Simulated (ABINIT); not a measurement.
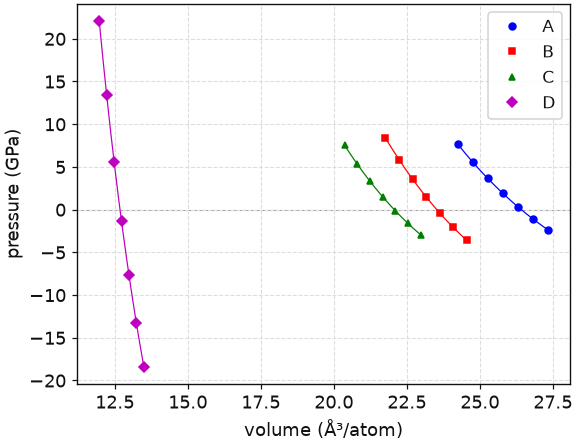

The plot gives the computed pressure against volume, with one curve for each compound, for HfS₂, TiSe₂, W₂C and ZrSe₂ (all in space group P-3m1 (No. 164)). The labels are replaced by letters.

Method: plane-wave DFT, no spin polarisation; energies at scaled volumes of the given cell, shape and fractions fixed, counted from the fit's minimum, third-order Birch-Murnaghan fit (ABINIT 10.8.3). Level: PBE.

occupations Fermi–Dirac; smearing width 0.05 eV; potentials JTH PAW PBE v2.0.

**Which letter stands for which compound?**

A: ZrSe2; B: HfS2; C: TiSe2; D: W2C.

Caveats: pressures at fixed basis lie under the slope of the energies; the atomic fractions, and in a volume scan the shape, are frozen while scaling, which makes layered, chain and framework solids too stiff.

Time and hardware: 4 timed runs behind this (PBE equation of state; inputs of 3 atoms) took 3.1 to 5.3 min of wall time each, on one thread of various Arm Neoverse and Intel Xeon processors. Launch command: `abinit run.abi > log 2>&1`. The hosts were shared with other jobs.
